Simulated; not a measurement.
Consider AlRu (slab).

The calculation's input:

```
crystal:
  lattice:
    - [2.9764078238, 0.0, 0.0]
    - [0.0, 4.2092763115, 0.0]
    - [0.0, 0.0, 23.3139144673]
  atoms:
    - { symbol: Al, position: [0.0, 0.5, 0.3645891389] }
    - { symbol: Ru, position: [0.5, 0.0, 0.3645891389] }
    - { symbol: Al, position: [0.0, 0.0, 0.4548630463] }
    - { symbol: Ru, position: [0.5, 0.5, 0.4548630463] }
    - { symbol: Al, position: [0.0, 0.5, 0.5451369537] }
    - { symbol: Ru, position: [0.5, 0.0, 0.5451369537] }
    - { symbol: Al, position: [0.0, 0.0, 0.6354108611] }
    - { symbol: Ru, position: [0.5, 0.5, 0.6354108611] }
basis:
  ecutwfc: 420
kpoints:
  mp_grid: { grid: [10, 7, 1] }
hamiltonian:
  xc: pbesol
scf:
  occupations: { method: gaussian, width: 0.1 }
output:
  forces: true
  eigenvalues: true
  write_density: true
  write_potential: true
  elf: true
  volumetric_format: npy
relax:
  adjacent_minimum: "off"
  f_tol: 0.03
  max_steps: 70
  constraints: [{ sites: [0, 1, 2, 3] }]
efield:
  axis: 3
  dipole_correction: true
  ramp_width: 0.04
```

Run with:

```sh
dft run input.yaml --threads 2 --pin off --max-ram 5120MiB --backend cpu --events-out ev --progress --plain --runs-dir out
```

Computed without spin polarisation.

Method: DFT PBEsol, scalar-relativistic, plane waves, PAW.

### Predict the valence pseudo-density and electron localisation function between the atoms.

Al–Ru (2.58 Å): the density is about 0.37 e/Å³ at the midpoint; the ELF is about 0.40 at the midpoint.

### Does the calculation give a band gap?

It has no gap at the Fermi level in this calculation.

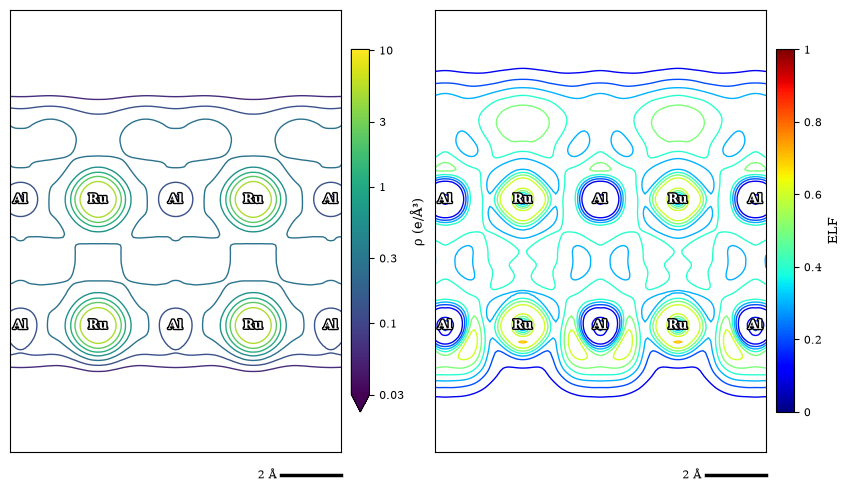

Computed valence pseudo-density and electron localisation function on the (110) plane of the calculation cell, a cut from vacuum to vacuum, in this order. 
